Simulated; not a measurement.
## SmP: a failed or faulty run and its cure

System: SmP (Fm-3m, 2 atoms in the cell).
Method of run A: DFT, PBE, plane waves, PAW.

The structure derives from an entry of the Crystallography Open Database. Text and figures count atoms from 1; the logs count them from 0 in places.

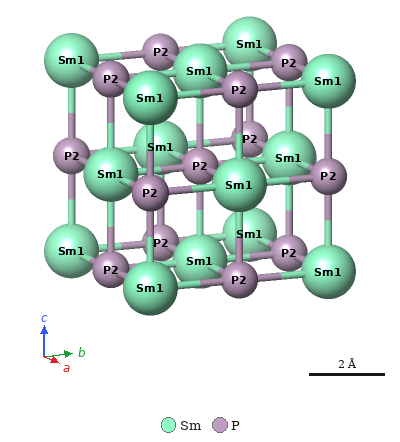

The input geometry (ball-and-stick view of the cell 4 times as large as that of the calculation, set on its symmetry axes, seen slightly off an axis; atoms are numbered from 1 in the order of the input).

### Input, run A
```yaml
crystal:
  lattice:
    - [0.0, 2.6049720086, 2.6049720086]
    - [2.6049720086, 0.0, 2.6049720086]
    - [2.6049720086, 2.6049720086, 0.0]
  atoms:
    - { symbol: sm, position: [0.0, 0.0, 0.0] }
    - { symbol: P, position: [0.5, 0.5, 0.5] }
kpoints:
  mp_grid: { grid: [9, 9, 9] }
scf:
  occupations: { method: fermi_dirac, width: 0.03 }
  max_iter: 75
hamiltonian:
  xc: pbe
  pseudopotentials: { kind: paw }
output:
  forces: true
  stress: true
  eigenvalues: true
```

Command:
```bash
dft run input.yaml --threads 1 --pin off --max-ram 3072MiB --backend cpu --events-out ev --progress --plain --runs-dir out
```

Hardware: 1 thread of Intel Xeon @ 2.90GHz (Ice Lake), 16 GiB of memory available, shared host.

### Output (run A)
```
Error: YAML parse error: error: line 7 column 17: `sm` is not an element symbol (H … Og, case-exact)
 --> <input>:7:17
  |
5 |     - [2.6049720086, 2.6049720086, 0.0]
6 |   atoms:
7 |     - { symbol: sm, position: [0.0, 0.0, 0.0] }
  |                 ^ `sm` is not an element symbol (H … Og, case-exact)
8 |     - { symbol: P, position: [0.5, 0.5, 0.5] }
9 | kpoints:
  |
```

Question: What should be changed in this input?

Answer: A setting was made wrong on purpose: an unknown element (`crystal.atoms[0].symbol`). The program refused the input: “YAML parse error: error: line 7 column 17: `sm` is not an element symbol (H … Og, case-exact) --> <input>:7:17 | 5 | - [2.6049720086, 2.6049720086, 0.0] 6 | atoms: 7 | - { symbol: sm, position: [0.0, 0.0, 0.0] } | ^ `sm` is not an element symbol (H … Og, case-exact) 8 | - { symbol: P, position: [0.5, 0.5, 0.5] } 9 | kpoints: |”

A run of the same system that converges differs from this input as follows (lines with − go, lines with + come):
```diff
-    - { symbol: sm, position: [0.0, 0.0, 0.0] }
+    - { symbol: Sm, position: [0.0, 0.0, 0.0] }
-  max_iter: 75
```

### Output, shortened to warnings, some set-up lines, iterations and results (run B)
```
Basis set: ecut = 420 eV, 701 PW (Γ), exchange–correlation on 50×50×50 points (8 copies of the dense FFT grid, shifted against one another)
Symmetry: 48 space group operations
k-points: 35 of 729
Initial density: superposition of atomic densities (neutral atoms: chi_scale 0, normalization atom), corrected by the library's trained network
[...]
SCF iter   1: F=—  HF=-8997.518187 eV  |F-HF|=—  |Δ(HF+E_count)|=         —  Δρ=2.06e-2  dr2=1.30e-1  ethr=1.77e-3  ⟨swp⟩=6.0  Hψ=3406  notcnv=0
SCF iter   2: F=—  HF=-8997.517136 eV  |F-HF|=—  |Δ(HF+E_count)|=   1.05e-3  Δρ=1.17e-2  dr2=3.98e-2  ethr=6.20e-4  ⟨swp⟩=2.0  Hψ=998  notcnv=0  defer=4
SCF iter   3: F=—  HF=-8997.521626 eV  |F-HF|=—  |Δ(HF+E_count)|=   4.49e-3  Δρ=2.19e-3  dr2=4.43e-4  ethr=1.90e-4  ⟨swp⟩=2.0  Hψ=772  notcnv=0  defer=4
SCF iter   4: F=—  HF=-8997.521623 eV  |F-HF|=—  |Δ(HF+E_count)|=   2.41e-6  Δρ=1.42e-3  dr2=1.92e-4  ethr=2.11e-6  ⟨swp⟩=2.5  Hψ=961  notcnv=0  defer=4
SCF iter   5: F=—  HF=-8997.521766 eV  |F-HF|=—  |Δ(HF+E_count)|=   1.43e-4  Δρ=3.25e-4  dr2=9.68e-6  ethr=9.15e-7  ⟨swp⟩=2.1  Hψ=828  notcnv=0  defer=4
SCF iter   6: F=—  HF=-8997.521773 eV  |F-HF|=—  |Δ(HF+E_count)|=   6.67e-6  Δρ=6.03e-5  dr2=7.91e-7  ethr=4.61e-8  ⟨swp⟩=2.7  Hψ=977  notcnv=0  defer=4
SCF iter   7: F=—  HF=-8997.521773 eV  |F-HF|=—  |Δ(HF+E_count)|=   3.97e-7  Δρ=3.33e-5  dr2=3.15e-7  ethr=4.76e-10  ⟨swp⟩=7.1  Hψ=3017  notcnv=0
SCF iter   8: F=-8997.521773 eV  HF=-8997.521773 eV  |F-HF|=3.13e-9  |Δ(HF+E_count)|=   3.29e-8  Δρ=2.48e-6  dr2=1.82e-9  ethr=4.76e-10  ⟨swp⟩=3.1  Hψ=2113  notcnv=0
SCF 1 converged in 8 iterations: F = -8997.521773 eV  dr2 = 1.82e-9
SCF converged after 8 iterations
Free energy (F): -8997.521773 eV
Harris-Foulkes:  -8997.521773 eV  (|F-HF|=3.13e-9)
Internal energy: -8997.445904 eV  (E = F + TS)
E sigma→0 (E₀):  -8997.483839 eV
Entropy (-TS):   -0.075869 eV (-37.935 meV/atom)
Fermi energy:    14.969244 eV
--- Per-component energies (eV) ---
  E_band       = 94.743736
  E_kinetic    = 438.723691
  E_local      = -1296.171170  (includes V_loc(G=0)·N_el)
  E_nonlocal   = 394.634080
  E_hartree    = 511.769663
  E_xc         = -252.553115
  E_vxc        = -272.433237  (∫ρ·V_xc dr)
  E_paw        = -6772.482625  (= ΣΔE_a)
  E_vpaw       = -193.550128  (= ΣTr[D̂ρ^β])
  E_aug_tail   = 0.000003  (compensation charges beyond the density's cutoff)
  E_ewald      = -2021.366433
  E_smearing   = -0.075869  (= −TS)
  E_closure    = 0.000000  (closes the sum)
  Σ components = -8997.521773   (vs F -8997.521773, Δ=0.00e0)
--- Forces (eV/Å), atoms counted from 1 ---
  atom   1  Sm    -0.00000000     0.00000000     0.00000000
  atom   2  P      0.00000000    -0.00000000     0.00000000
  max |Σ_I F_I| component: 5.26e-31 eV/Å
--- Stress (GPa, compression-positive) ---
       28.890426       0.000000       0.000000
        0.000000      28.890426       0.000000
        0.000000      -0.000000      28.890426
  P = ⅓ Tr σ = 28.8904 GPa (288.904 kbar)
```

### The two runs side by side

| quantity | run A | run B |
| --- | --- | --- |
| outcome | refused | converged |
| free energy per atom (eV) | – | −4498.7609 |
| pressure (GPa) | – | 28.89 |
| volume per atom (Å³) | – | 17.68 |
| largest force (eV/Å) | – | 0.000 |
| SCF iterations | – | 8 |
| irreducible k-points | – | 35 |
| plane waves at Γ | – | 701 |

Notes on run B: The f shell of Sm is treated without spin polarisation, U or localised f states, so volume, moduli and energies can differ much from those of the real material. The cell is under a pressure of 29 GPa at this level, so it is not at its equilibrium volume.
